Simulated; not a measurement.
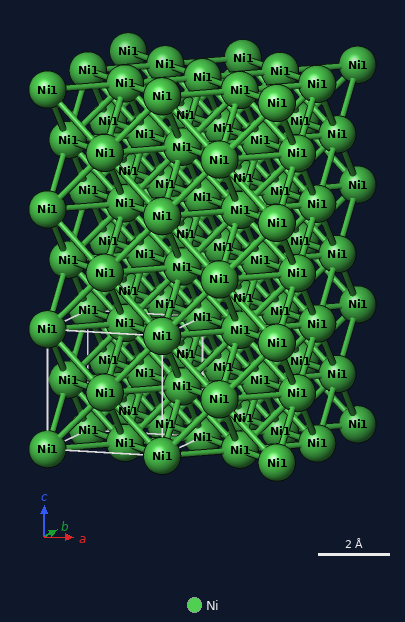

**Figure 1.** The input geometry of run A (ball-and-stick view of the cell 4 times as large as that of the calculation, set on its symmetry axes, repeated 2 × 2 × 3, seen slightly off an axis; atoms are numbered from 1 in the order of the input). Near neighbours in the crystal (not all of them lie inside the picture): Ni has 12 Ni at 2.44 Å.

# Two runs on Ni

System: Ni (Fm-3m, 1 atom in the cell).
Method of run A: DFT PBE, scalar-relativistic, plane waves, PAW, spin-polarised.

The structure derives from an entry of the Crystallography Open Database. Text and figures count atoms from 1; the logs count them from 0 in places.

### Input file, run A
```yaml
crystal:
  lattice:
    - [0.0, 1.7233249647, 1.7233249647]
    - [1.7233249647, 0.0, 1.7233249647]
    - [1.7233249647, 1.7233249647, 0.0]
  atoms:
    - { symbol: Ni, position: [0.0, 0.0, 0.0], spin: 0.75 }
basis:
  ecutwfc: 420
kpoints:
  mp_grid: { grid: [20, 20, 20] }
hamiltonian:
  xc: pbe
scf:
  occupations: { method: gaussian, width: 0.1 }
output:
  forces: true
  stress: true
  eigenvalues: true
  populations: true
magnetization:
  spin_polarized: true
```

Launched with:
```bash
dft run input.yaml --threads 1 --pin off --max-ram 2560MiB --backend cpu --events-out ev --progress --plain --runs-dir out
```

Hardware: 1 thread of Arm Neoverse N1, 24 GiB of memory available, shared host.

### Output, shortened to warnings, some set-up lines, iterations and results (run A)
```
Basis set: ecut = 420 eV, 181 PW (Γ), exchange–correlation on 36×36×36 points (8 copies of the dense FFT grid, shifted against one another)
Symmetry: 48 space group operations
k-points: 256 of 8000
Initial density: superposition of atomic densities (chi_scale 0.1, normalization cell)
[...]
SCF iter   1: F=—  HF=-5838.955432 eV  |F-HF|=—  |Δ(HF+E_count)|=         —  Δρ=1.03e-1 (↑2.19e-2 ↓1.03e-1)  dr2=9.18e-1  dr2_m=1.63e-1  M=0.854 μB ∫|m|=0.909 μB  β_m=0.30  …
SCF iter   2: F=—  HF=-5838.733212 eV  |F-HF|=—  |Δ(HF+E_count)|=   2.22e-1  Δρ=4.78e-2 (↑4.78e-2 ↓3.85e-2)  dr2=3.42e-1  dr2_m=6.19e-3  M=0.698 μB ∫|m|=0.758 μB  β_m=0.25  …
SCF iter   3: F=—  HF=-5838.948662 eV  |F-HF|=—  |Δ(HF+E_count)|=   2.15e-1  Δρ=1.88e-2 (↑1.88e-2 ↓1.28e-2)  dr2=2.68e-2  dr2_m=5.71e-3  M=0.701 μB ∫|m|=0.765 μB  β_m=0.46  …
SCF iter   4: F=—  HF=-5839.491469 eV  |F-HF|=—  |Δ(HF+E_count)|=   5.43e-1  Δρ=1.86e-2 (↑1.53e-2 ↓1.86e-2)  dr2=6.22e-2  dr2_m=1.19e-3  M=0.663 μB ∫|m|=0.736 μB  β_m=0.46  …
SCF iter   5: F=—  HF=-5839.699878 eV  |F-HF|=—  |Δ(HF+E_count)|=   2.08e-1  Δρ=8.80e-3 (↑3.15e-3 ↓8.80e-3)  dr2=4.35e-3  dr2_m=2.74e-3  M=0.626 μB ∫|m|=0.713 μB  β_m=0.51  …
SCF iter   6: F=—  HF=-5839.697535 eV  |F-HF|=—  |Δ(HF+E_count)|=   2.34e-3  Δρ=3.89e-3 (↑1.12e-3 ↓3.89e-3)  dr2=5.65e-4  dr2_m=5.53e-4  M=0.631 μB ∫|m|=0.715 μB  β_m=0.75  …
SCF iter   7: F=—  HF=-5839.697956 eV  |F-HF|=—  |Δ(HF+E_count)|=   4.20e-4  Δρ=2.39e-3 (↑9.46e-4 ↓2.39e-3)  dr2=1.47e-4  dr2_m=2.54e-4  M=0.630 μB ∫|m|=0.714 μB  β_m=0.88  …
SCF iter   8: F=—  HF=-5839.697976 eV  |F-HF|=—  |Δ(HF+E_count)|=   2.05e-5  Δρ=5.74e-4 (↑3.17e-4 ↓5.74e-4)  dr2=4.80e-5  dr2_m=1.78e-6  M=0.629 μB ∫|m|=0.713 μB  β_m=0.94  …
SCF iter   9: F=—  HF=-5839.697993 eV  |F-HF|=—  |Δ(HF+E_count)|=   1.74e-5  Δρ=2.92e-4 (↑8.48e-5 ↓2.92e-4)  dr2=8.09e-6  dr2_m=1.16e-6  M=0.629 μB ∫|m|=0.713 μB  β_m=0.94  …
SCF iter  10: F=—  HF=-5839.697993 eV  |F-HF|=—  |Δ(HF+E_count)|=   4.42e-9  Δρ=1.71e-5 (↑5.78e-6 ↓1.71e-5)  dr2=3.00e-8  dr2_m=3.14e-9  M=0.629 μB ∫|m|=0.713 μB  β_m=0.97  …
SCF iter  11: F=-5839.697993 eV  HF=-5839.697993 eV  |F-HF|=3.99e-9  |Δ(HF+E_count)|=   4.50e-9  Δρ=6.21e-6 (↑3.06e-6 ↓6.21e-6)  dr2=5.20e-9  dr2_m=2.49e-10  M=0.629 μB …
SCF 1 converged in 11 iterations: F = -5839.697993 eV  dr2 = 5.20e-9
SCF converged after 11 iterations
Magnetization: 0.6287 μB (9.3144 up, 8.6856 down)
Absolute magnetization: 0.7139 μB (∫|ρ↑−ρ↓|, with the PAW one-centre terms)
Spin contamination: 0.0062 ħ² per cell (⟨S²⟩ above its minimum at these occupations)
Per-site moments (μB) at R_I (Å): [(0.6652953632217491, 1.0053241842001361)]
Free energy (F): -5839.697993 eV
Harris-Foulkes:  -5839.697993 eV  (|F-HF|=3.99e-9)
Internal energy: -5839.690007 eV  (E = F + TS)
E sigma→0 (E₀):  -5839.694000 eV
Entropy (-TS):   -0.007987 eV (-7.987 meV/atom)
Fermi energy:    19.626762 eV
--- Per-component energies (eV) ---
  E_band       = -260.979245
  E_kinetic    = 283.379636
  E_local      = -3335.643217  (includes V_loc(G=0)·N_el)
  E_nonlocal   = 634.927560
  E_hartree    = 1395.211684
  E_xc         = -85.449838
  E_vxc        = -110.233120  (∫ρ·V_xc dr)
  E_paw        = -1629.015260  (= ΣΔE_a)
  E_vpaw       = -523.839375  (= ΣTr[D̂ρ^β])
  E_aug_tail   = 0.000451  (compensation charges beyond the density's cutoff)
  E_ewald      = -3103.101024
  E_smearing   = -0.007987  (= −TS)
  E_closure    = -0.000000  (closes the sum)
  Σ components = -5839.697993   (vs F -5839.697993, Δ=0.00e0)
--- Forces (eV/Å), atoms counted from 1 ---
  atom   1  Ni    -0.00000000     0.00000000    -0.00000000
  max |Σ_I F_I| component: 1.36e-31 eV/Å
--- Stress (GPa, compression-positive) ---
       14.387163      -0.000000      -0.000000
       -0.000000      14.387163      -0.000000
        0.000000      -0.000000      14.387163
  P = ⅓ Tr σ = 14.3872 GPa (143.872 kbar)
--- Löwdin populations: 1 site ---
  site symbol       q [e]    m [muB]
     0     Ni     17.7797     0.6572
  spilling = 0.012237 (of n_electrons = 18.000000)
```

The input of run B differs as follows (lines with − go, lines with + come):
```diff
-  ecutwfc: 420
+  ecutwfc: "36.7 Ry"
+  dispersion: d3bj
-  populations: true
```

What does this change do to the results?

The total energies belong to different models, so their difference says nothing on which is more stable or more accurate. The pressure goes from 14.39 to 6.41 GPa. The number of SCF iterations is the same. The plane waves at Γ go from 181 to 259.

### Output, shortened to warnings, some set-up lines, iterations and results (run B)
```
Basis set: ecut = 499.3289376138798 eV, 259 PW (Γ), exchange–correlation on 36×36×36 points (8 copies of the dense FFT grid, shifted against one another)
Symmetry: 48 space group operations
k-points: 256 of 8000
Initial density: superposition of atomic densities (chi_scale 0.1, normalization cell)
[...]
SCF iter   1: F=—  HF=-5839.449228 eV  |F-HF|=—  |Δ(HF+E_count)|=         —  Δρ=1.03e-1 (↑2.19e-2 ↓1.03e-1)  dr2=9.20e-1  dr2_m=1.64e-1  M=0.854 μB ∫|m|=0.909 μB  β_m=0.30  …
SCF iter   2: F=—  HF=-5839.223014 eV  |F-HF|=—  |Δ(HF+E_count)|=   2.26e-1  Δρ=4.78e-2 (↑4.78e-2 ↓3.85e-2)  dr2=3.42e-1  dr2_m=6.22e-3  M=0.698 μB ∫|m|=0.758 μB  β_m=0.25  …
SCF iter   3: F=—  HF=-5839.442913 eV  |F-HF|=—  |Δ(HF+E_count)|=   2.20e-1  Δρ=1.90e-2 (↑1.90e-2 ↓1.29e-2)  dr2=2.82e-2  dr2_m=5.67e-3  M=0.701 μB ∫|m|=0.765 μB  β_m=0.47  …
SCF iter   4: F=—  HF=-5839.993780 eV  |F-HF|=—  |Δ(HF+E_count)|=   5.51e-1  Δρ=1.86e-2 (↑1.52e-2 ↓1.86e-2)  dr2=6.23e-2  dr2_m=1.21e-3  M=0.663 μB ∫|m|=0.735 μB  β_m=0.47  …
SCF iter   5: F=—  HF=-5840.194733 eV  |F-HF|=—  |Δ(HF+E_count)|=   2.01e-1  Δρ=9.57e-3 (↑2.62e-3 ↓9.57e-3)  dr2=5.69e-3  dr2_m=2.77e-3  M=0.625 μB ∫|m|=0.712 μB  β_m=0.50  …
SCF iter   6: F=—  HF=-5840.192244 eV  |F-HF|=—  |Δ(HF+E_count)|=   2.49e-3  Δρ=3.96e-3 (↑1.10e-3 ↓3.96e-3)  dr2=5.96e-4  dr2_m=5.59e-4  M=0.631 μB ∫|m|=0.715 μB  β_m=0.75  …
SCF iter   7: F=—  HF=-5840.192592 eV  |F-HF|=—  |Δ(HF+E_count)|=   3.48e-4  Δρ=2.31e-3 (↑9.24e-4 ↓2.31e-3)  dr2=1.30e-4  dr2_m=2.38e-4  M=0.630 μB ∫|m|=0.714 μB  β_m=0.88  …
SCF iter   8: F=—  HF=-5840.192607 eV  |F-HF|=—  |Δ(HF+E_count)|=   1.53e-5  Δρ=5.45e-4 (↑2.43e-4 ↓5.45e-4)  dr2=3.75e-5  dr2_m=2.48e-6  M=0.629 μB ∫|m|=0.713 μB  β_m=0.90  …
SCF iter   9: F=—  HF=-5840.192621 eV  |F-HF|=—  |Δ(HF+E_count)|=   1.36e-5  Δρ=2.82e-4 (↑8.14e-5 ↓2.82e-4)  dr2=7.55e-6  dr2_m=1.09e-6  M=0.629 μB ∫|m|=0.713 μB  β_m=0.93  …
SCF iter  10: F=—  HF=-5840.192621 eV  |F-HF|=—  |Δ(HF+E_count)|=   3.21e-7  Δρ=2.11e-5 (↑7.24e-6 ↓2.11e-5)  dr2=4.74e-8  dr2_m=4.85e-9  M=0.629 μB ∫|m|=0.713 μB  β_m=0.96  …
SCF iter  11: F=-5840.192621 eV  HF=-5840.192621 eV  |F-HF|=3.21e-9  |Δ(HF+E_count)|=   1.10e-8  Δρ=6.16e-6 (↑2.86e-6 ↓6.16e-6)  dr2=5.00e-9  dr2_m=2.77e-10  M=0.629 μB …
SCF 1 converged in 11 iterations: F = -5840.192621 eV  dr2 = 5.00e-9
SCF converged after 11 iterations
Magnetization: 0.6288 μB (9.3144 up, 8.6856 down)
Absolute magnetization: 0.7141 μB (∫|ρ↑−ρ↓|, with the PAW one-centre terms)
Spin contamination: 0.0062 ħ² per cell (⟨S²⟩ above its minimum at these occupations)
Per-site moments (μB) at R_I (Å): [(0.6654098154182739, 1.0053241842001361)]
Free energy (F): -5840.192621 eV
Harris-Foulkes:  -5840.192621 eV  (|F-HF|=3.21e-9)
Internal energy: -5840.184633 eV  (E = F + TS)
E sigma→0 (E₀):  -5840.188627 eV
Entropy (-TS):   -0.007987 eV (-7.987 meV/atom)
Fermi energy:    19.623548 eV
--- Per-component energies (eV) ---
  E_band       = -261.045252
  E_kinetic    = 283.342889
  E_local      = -3336.082413  (includes V_loc(G=0)·N_el)
  E_nonlocal   = 635.438318
  E_hartree    = 1395.562382
  E_xc         = -85.436892
  E_vxc        = -110.215807  (∫ρ·V_xc dr)
  E_paw        = -1629.415322  (= ΣΔE_a)
  E_vpaw       = -524.658593  (= ΣTr[D̂ρ^β])
  E_aug_tail   = 0.000250  (compensation charges beyond the density's cutoff)
  E_ewald      = -3103.101024
  E_disp       = -0.492820  (pairwise vdW)
  E_smearing   = -0.007987  (= −TS)
  E_closure    = -0.000000  (closes the sum)
  Σ components = -5840.192621   (vs F -5840.192621, Δ=0.00e0)
--- Forces (eV/Å), atoms counted from 1 ---
  atom   1  Ni    -0.00000000     0.00000000    -0.00000000
  max |Σ_I F_I| component: 1.31e-31 eV/Å
--- Stress (GPa, compression-positive) ---
        6.413214       0.000000       0.000000
       -0.000000       6.413214      -0.000000
       -0.000000       0.000000       6.413214
  P = ⅓ Tr σ = 6.4132 GPa (64.132 kbar)
```

### The two runs side by side

```csv
quantity,run A,run B
outcome,converged,converged
free energy per atom (eV),−5839.6980,−5840.1926
"energy per atom, smearing taken to zero (eV)",−5839.6940,−5840.1886
gap on the mesh (eV),0.00,0.00
net moment of the cell (μB),0.63,0.63
absolute moment of the cell (μB),0.71,0.71
pressure (GPa),14.39,6.41
largest force (eV/Å),0.000,0.000
SCF iterations,11,11
irreducible k-points,256,256
plane waves at Γ,181,259
wall time (shared host),14 s,13 s
```

For run A: The cell is under a pressure of 14.4 GPa at this level, so it is not at its equilibrium volume. For run B: The cell is under a pressure of 6.4 GPa at this level, so it is not at its equilibrium volume.
